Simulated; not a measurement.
**What a change does: geometry relaxation on VB15N16**

System: VB15N16 (defect cell, 32 atoms in the cell, total charge −1).
Method of run A: DFT PBE+D3(BJ), scalar-relativistic, plane waves, PAW, spin-polarised.

The structure derives from a Materials Project entry. Text and figures count atoms from 1; the logs count them from 0 in places.

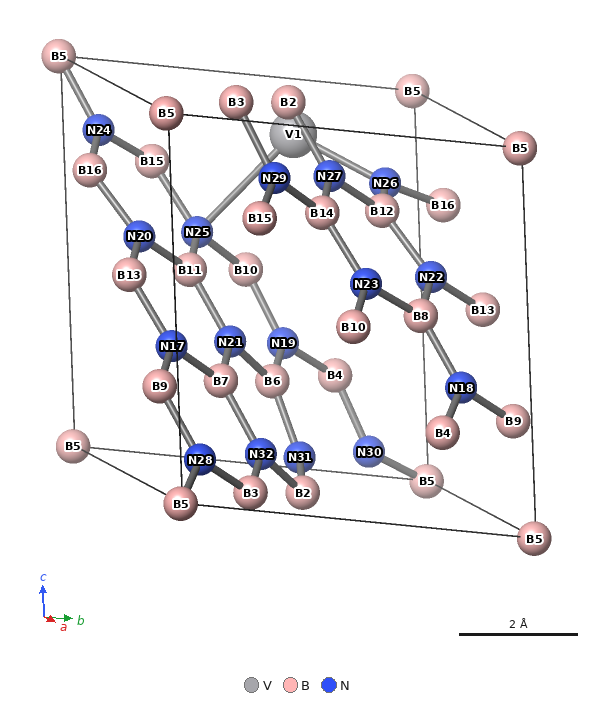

Figure 1. The structure as given in the input (ball-and-stick view of the cell of the calculation, seen slightly off an axis; atoms are numbered from 1 in the order of the input).

## Input, run A
```yaml
crystal:
  lattice:
    - [-5.0122276282, 2.8938109704, 3.2948837601]
    - [0.0, -5.7876219408, 3.29488376]
    - [5.0122276282, 2.8938109704, 3.2948837601]
  atoms:
    - { symbol: V, position: [0.1156882765, 0.6179261457, 0.8709220781], spin: 2.0 }
    - { symbol: B, position: [0.4968068511, 0.4930297128, 0.998019426] }
    - { symbol: B, position: [0.7645645652, 0.2646218666, 1.01689206] }
    - { symbol: B, position: [0.9929528593, 0.7478956014, 0.2469488968] }
    - { symbol: B, position: [0.9929533691, 0.9968460658, 0.9979985699] }
    - { symbol: B, position: [0.2478612455, 0.4930304799, 0.2469682268] }
    - { symbol: B, position: [0.5172619952, 0.2665060573, 0.2674206254] }
    - { symbol: B, position: [0.7645695907, 0.766795538, 0.5147285048] }
    - { symbol: B, position: [0.7664173792, 1.0172862109, 0.2673879244] }
    - { symbol: B, position: [1.0027261, 0.5027819232, 0.4979338994] }
    - { symbol: B, position: [0.2667588434, 0.2646456912, 0.5147467756] }
    - { symbol: B, position: [0.4968035043, 0.7479106976, 0.7431266737] }
    - { symbol: B, position: [0.5172590571, 1.0173161708, 0.5166055039] }
    - { symbol: B, position: [0.7477773658, 0.502784727, 0.752885899] }
    - { symbol: B, position: [1.0027293284, 0.2478342708, 0.7528869336] }
    - { symbol: B, position: [0.2478552673, 0.9968631982, 0.7431278005] }
    - { symbol: "N", position: [0.6040339269, 0.1040907174, 0.3541926007] }
    - { symbol: "N", position: [0.8471254095, 0.848813352, 0.350167308] }
    - { symbol: "N", position: [0.077901184, 0.5779565661, 0.3268117289] }
    - { symbol: "N", position: [0.3487997352, 0.1001069074, 0.5973294536] }
    - { symbol: "N", position: [0.3488045857, 0.3472320224, 0.3502126928] }
    - { symbol: "N", position: [0.6000365466, 0.8488414744, 0.5973133708] }
    - { symbol: "N", position: [0.8420607393, 0.5910486231, 0.5922185904] }
    - { symbol: "N", position: [0.077902446, 0.0767089608, 0.8280606767] }
    - { symbol: "N", position: [0.0910017883, 0.342125393, 0.5922269933] }
    - { symbol: "N", position: [0.3182431681, 0.8127145994, 0.7926877726] }
    - { symbol: "N", position: [0.5766647972, 0.5779699801, 0.8280726084] }
    - { symbol: "N", position: [0.8471213833, 0.1000617358, 0.098910905] }
    - { symbol: "N", position: [0.8420584401, 0.3421156678, 0.8411467405] }
    - { symbol: "N", position: [0.045777795, 0.8204632866, 0.0659133109] }
    - { symbol: "N", position: [0.3134420312, 0.5428055271, 0.0657696035] }
    - { symbol: "N", position: [0.6000368492, 0.3472111833, 0.0989436518] }
  host:
    lattice:
      - [1.253056907, 0.7234527426, 3.2948837601]
      - [-1.253056907, 0.7234527426, 3.2948837601]
      - [0.0, -1.4469054852, 3.29488376]
    atoms:
      - { symbol: B, position: [0.9996975441, 0.9996975441, 0.9996975441] }
      - { symbol: "N", position: [0.3327354559, 0.3327354559, 0.3327354559] }
total_charge: -1
basis:
  ecutwfc: 420
  xc_grid: 2
kpoints:
  mp_grid: { grid: [2, 2, 2], shift: [0.5, 0.5, 0.5] }
hamiltonian:
  xc: pbe
  dispersion: d3bj
scf:
  occupations: { method: gaussian, width: 0.01 }
output:
  forces: true
  stress: false
  eigenvalues: true
  populations: true
  charged_corrections:
    defect_position: [0.24969754, 0.74969754, 0.99969754]
    epsilon: [[6.5997, 0.0, 0.0], [0.0, 6.5997, 0.0], [0.0, 0.0, 3.0904]]
  write_density: true
  write_potential: true
  elf: true
  volumetric_format: npy
magnetization:
  spin_polarized: true
relax:
  adjacent_minimum: "off"
  f_tol: 0.025
  max_steps: 45
```

Launched with:
```bash
dft run input.yaml --threads 4 --pin off --max-ram 10240MiB --backend cpu --events-out ev --progress --plain --runs-dir out
```

Hardware: 4 threads of Intel Xeon @ 2.50GHz (Skylake/Cascade Lake), 32 GiB of memory available, shared host.

## Output, shortened to warnings, some set-up lines, iterations and results (run A)
```
Basis set: ecut = 420 eV, 5603 PW (Γ), exchange–correlation on 90×90×90 points (8 copies of the dense FFT grid, shifted against one another)
Symmetry: 1 space group operations
k-points: 4 of 8 (time reversal used)
Initial density: superposition of atomic densities (chi_scale 0.1, normalization cell, long waves kept (reshape's long-wave potential 0.19 eV rms))
[...]
SCF iter   1: F=—  HF=-11445.104577 eV  |F-HF|=—  |Δ(HF+E_count)|=         —  Δρ=7.60e-2 (↑7.60e-2 ↓6.76e-2)  dr2=6.15e1  dr2_m=7.35e-1  M=3.000 μB ∫|m|=3.021 μB  β_m=0.30  …
SCF iter   2: F=—  HF=-11433.390636 eV  |F-HF|=—  |Δ(HF+E_count)|=    1.17e1  Δρ=4.36e-2 (↑4.36e-2 ↓4.03e-2)  dr2=2.15e1  dr2_m=1.99e-1  M=3.000 μB ∫|m|=3.050 μB  β_m=0.49  …
SCF iter   3: F=—  HF=-11427.512321 eV  |F-HF|=—  |Δ(HF+E_count)|=    5.88e0  Δρ=1.32e-2 (↑1.32e-2 ↓1.29e-2)  dr2=1.74e0  dr2_m=1.11e-2  M=3.000 μB ∫|m|=3.119 μB  β_m=0.65  …
SCF iter   4: F=—  HF=-11427.001321 eV  |F-HF|=—  |Δ(HF+E_count)|=   5.11e-1  Δρ=2.23e-3 (↑2.23e-3 ↓2.20e-3)  dr2=6.26e-2  dr2_m=7.21e-4  M=3.000 μB ∫|m|=3.157 μB  β_m=0.78  …
SCF iter   5: F=—  HF=-11427.031930 eV  |F-HF|=—  |Δ(HF+E_count)|=         —  Δρ=2.04e-3 (↑2.04e-3 ↓1.20e-3)  dr2=3.01e-2  dr2_m=1.84e-3  M=3.000 μB ∫|m|=3.165 μB  β_m=0.78  …
[... 38 lines ...]
SCF iter   4: F=—  HF=-11427.251391 eV  |F-HF|=—  |Δ(HF+E_count)|=   3.39e-7  Δρ=1.34e-5 (↑1.34e-5 ↓1.24e-5)  dr2=1.38e-6  dr2_m=3.14e-8  M=3.000 μB ∫|m|=3.173 μB  β_m=0.76  …
SCF iter   5: F=—  HF=-11427.251392 eV  |F-HF|=—  |Δ(HF+E_count)|=   3.48e-7  Δρ=3.11e-6 (↑3.11e-6 ↓3.05e-6)  dr2=1.32e-7  dr2_m=7.60e-10  M=3.000 μB ∫|m|=3.173 μB  β_m=0.78  …
SCF iter   6: F=-11427.251392 eV  HF=-11427.251392 eV  |F-HF|=6.27e-8  |Δ(HF+E_count)|=   5.46e-8  Δρ=3.68e-6 (↑3.68e-6 ↓1.61e-6)  dr2=9.80e-8  dr2_m=4.65e-9  M=3.000 μB …
SCF 5 converged in 6 iterations: F = -11427.251392 eV  dr2 = 9.80e-8
relax step   5: F+E_penalty+E_count = -11427.25139176 eV  Δ(F+E_penalty+E_count) = -3.419e-4 eV  max|allowed force component| = 1.380e-2 eV/Å  Δτ_max = 0.0078 Å  (6 SCF …
SCF converged after 6 iterations
Magnetization: 3.0000 μB (71.0000 up, 68.0000 down)
Absolute magnetization: 3.1748 μB (∫|ρ↑−ρ↓|, with the PAW one-centre terms)
Spin contamination: 0.0125 ħ² per cell (⟨S²⟩ above its minimum at these occupations)
Per-site moments (μB) at R_I (Å): [(1.6961262587705128, 0.8070910094382743), (0.006363319893752099, 0.5767948228710775), (0.003967636788123046, 0.589901298892304), (0.0063596138443488175, 0.5767963493332112), (0.006360656292558706, 0.5767906369082025), (0.006363397557704043, 0.5767927148431548), …
Free energy (F): -11427.251392 eV
Harris-Foulkes:  -11427.251392 eV  (|F-HF|=6.27e-8)
Internal energy: -11427.251392 eV  (E = F + TS)
E sigma→0 (E₀):  -11427.251392 eV
Fermi energy:    9.018471 eV
--- Per-component energies (eV) ---
  E_band       = -459.310767
  E_kinetic    = 3249.348196
  E_local      = -7252.584991  (includes V_loc(G=0)·N_el)
  E_nonlocal   = 876.088363
  E_hartree    = 2604.616811
  E_xc         = -1586.241490
  E_vxc        = -1974.360442  (∫ρ·V_xc dr)
  E_paw        = -4347.841025  (= ΣΔE_a)
  E_vpaw       = -567.023152  (= ΣTr[D̂ρ^β])
  E_aug_tail   = 0.001874  (compensation charges beyond the density's cutoff)
  E_ewald      = -4965.687498
  E_disp       = -4.951633  (pairwise vdW)
  E_smearing   = -0.000000  (= −TS)
  E_closure    = -0.000000  (closes the sum)
  E_deformation_potential = -14.514882  (in the stress; not in F)
  Σ components = -11427.251392   (vs F -11427.251392, Δ=0.00e0)
--- Forces (eV/Å), atoms counted from 1 ---
  atom   1  V      0.00002175    -0.00004422    -0.01298145
[...]
```

The input of run B differs as follows (lines with − go, lines with + come):
```diff
-total_charge: -1
+total_charge: 1
```

How does run B compare with run A?

The total energies belong to different systems, so their difference says nothing on which is more stable or more accurate. The gap on the mesh goes from 0.81 to 0.28 eV. The net moment of the cell goes from 3.00 to 1.00 μB. A charged cell is computed with a uniform neutralising background, so its energy and pressure depend on the cell and aren't those of a real crystal. The SCF takes 93 iterations over all geometry steps against 38. On the same kind of shared host run B took about 2.4 times as long.

## Output, shortened to warnings, some set-up lines, iterations and results (run B)
```
Basis set: ecut = 420 eV, 5603 PW (Γ), exchange–correlation on 90×90×90 points (8 copies of the dense FFT grid, shifted against one another)
Symmetry: 1 space group operations
k-points: 4 of 8 (time reversal used)
Initial density: superposition of atomic densities (chi_scale 0.1, normalization cell, long waves kept (reshape's long-wave potential 0.19 eV rms))
[...]
SCF iter   1: F=—  HF=-11465.086756 eV  |F-HF|=—  |Δ(HF+E_count)|=         —  Δρ=7.68e-2 (↑7.26e-2 ↓7.68e-2)  dr2=6.60e1  dr2_m=1.69e-1  M=1.000 μB ∫|m|=2.311 μB  β_m=0.30  …
SCF iter   2: F=—  HF=-11450.660646 eV  |F-HF|=—  |Δ(HF+E_count)|=    1.44e1  Δρ=4.54e-2 (↑4.25e-2 ↓4.54e-2)  dr2=2.34e1  dr2_m=1.16e-1  M=1.000 μB ∫|m|=2.099 μB  β_m=0.49  …
SCF iter   3: F=—  HF=-11443.389149 eV  |F-HF|=—  |Δ(HF+E_count)|=    7.27e0  Δρ=1.53e-2 (↑1.53e-2 ↓1.52e-2)  dr2=2.60e0  dr2_m=5.36e-2  M=1.000 μB ∫|m|=1.819 μB  β_m=0.69  …
SCF iter   4: F=—  HF=-11442.624487 eV  |F-HF|=—  |Δ(HF+E_count)|=   7.65e-1  Δρ=6.98e-3 (↑6.98e-3 ↓3.20e-3)  dr2=2.18e-1  dr2_m=3.25e-2  M=1.000 μB ∫|m|=1.582 μB  β_m=0.85  …
SCF iter   5: F=—  HF=-11442.733086 eV  |F-HF|=—  |Δ(HF+E_count)|=         —  Δρ=2.95e-3 (↑2.95e-3 ↓1.50e-3)  dr2=4.47e-2  dr2_m=5.77e-3  M=1.000 μB ∫|m|=1.339 μB  β_m=0.85  …
[... 97 lines ...]
SCF iter   4: F=—  HF=-11443.123012 eV  |F-HF|=—  |Δ(HF+E_count)|=   7.91e-8  Δρ=7.35e-6 (↑7.35e-6 ↓6.24e-6)  dr2=3.05e-7  dr2_m=2.14e-8  M=1.000 μB ∫|m|=1.201 μB  β_m=0.72  …
SCF iter   5: F=—  HF=-11443.123012 eV  |F-HF|=—  |Δ(HF+E_count)|=   1.27e-7  Δρ=2.30e-6 (↑2.30e-6 ↓1.72e-6)  dr2=4.40e-8  dr2_m=2.06e-9  M=1.000 μB ∫|m|=1.201 μB  β_m=0.77  …
SCF iter   6: F=-11443.123012 eV  HF=-11443.123012 eV  |F-HF|=7.49e-9  |Δ(HF+E_count)|=   1.60e-8  Δρ=1.01e-6 (↑1.01e-6 ↓9.29e-7)  dr2=1.45e-8  dr2_m=1.22e-10  M=1.000 μB …
SCF 7 converged in 6 iterations: F = -11443.123012 eV  dr2 = 1.45e-8
relax step   7: F+E_penalty+E_count = -11443.12301209 eV  Δ(F+E_penalty+E_count) = -5.885e-5 eV  max|allowed force component| = 6.698e-3 eV/Å  Δτ_max = 0.0026 Å  (6 SCF …
SCF converged after 6 iterations
Magnetization: 1.0000 μB (69.0000 up, 68.0000 down)
Absolute magnetization: 1.2021 μB (∫|ρ↑−ρ↓|, with the PAW one-centre terms)
Spin contamination: 0.0104 ħ² per cell (⟨S²⟩ above its minimum at these occupations)
Per-site moments (μB) at R_I (Å): [(0.6893275779850233, 0.7502895489911078), (0.004376286972647788, 0.5924909595397849), (0.0003653222836183521, 0.5894374436018921), (0.002283359779245141, 0.5904328979035222), (0.003082336811468049, 0.5902861589373337), (0.005124767533257843, 0.5915495300279693), …
Free energy (F): -11443.123012 eV
Harris-Foulkes:  -11443.123012 eV  (|F-HF|=7.49e-9)
Internal energy: -11443.123012 eV  (E = F + TS)
E sigma→0 (E₀):  -11443.123012 eV
Fermi energy:    7.158607 eV
--- Per-component energies (eV) ---
  E_band       = -506.913173
  E_kinetic    = 3209.977267
  E_local      = -7274.881487  (includes V_loc(G=0)·N_el)
  E_nonlocal   = 866.859679
  E_hartree    = 2598.621231
  E_xc         = -1565.954326
  E_vxc        = -1947.762519  (∫ρ·V_xc dr)
  E_paw        = -4341.584304  (= ΣΔE_a)
  E_vpaw       = -558.354219  (= ΣTr[D̂ρ^β])
  E_aug_tail   = 0.001852  (compensation charges beyond the density's cutoff)
  E_ewald      = -4931.221525
  E_disp       = -4.941398  (pairwise vdW)
  E_smearing   = -0.000000  (= −TS)
  E_closure    = 0.000000  (closes the sum)
  E_deformation_potential = 14.514882  (in the stress; not in F)
  Σ components = -11443.123012   (vs F -11443.123012, Δ=0.00e0)
--- Forces (eV/Å), atoms counted from 1 ---
[...]
```

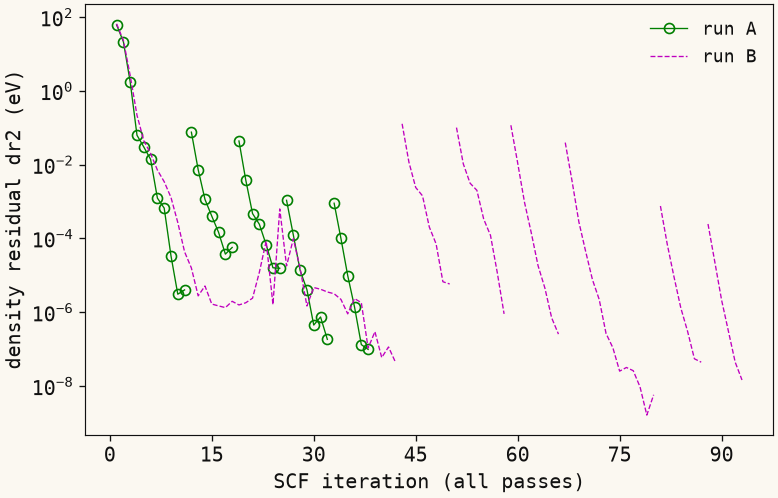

Figure 2. Convergence of the two runs: density residual dr2 against the SCF iteration. A break in a curve parts two SCF passes. Run A takes 38 iterations in all, and run B takes 93.

## The two runs side by side

| quantity | run A | run B |
| --- | --- | --- |
| outcome | converged | converged |
| free energy per atom (eV) | −357.1016 | −357.5976 |
| gap on the mesh (eV) | 0.81 | 0.28 |
| net moment of the cell (μB) | 3.00 | 1.00 |
| absolute moment of the cell (μB) | 3.17 | 1.20 |
| largest force (eV/Å) | 0.016 | 0.008 |
| SCF iterations | 38 | 93 |
| irreducible k-points | 4 | 4 |
| wall time (shared host) | 47 s | 1.9 min |

For both runs: Semilocal DFT without U tends to delocalise the d electrons of such compounds and to underestimate the gap.
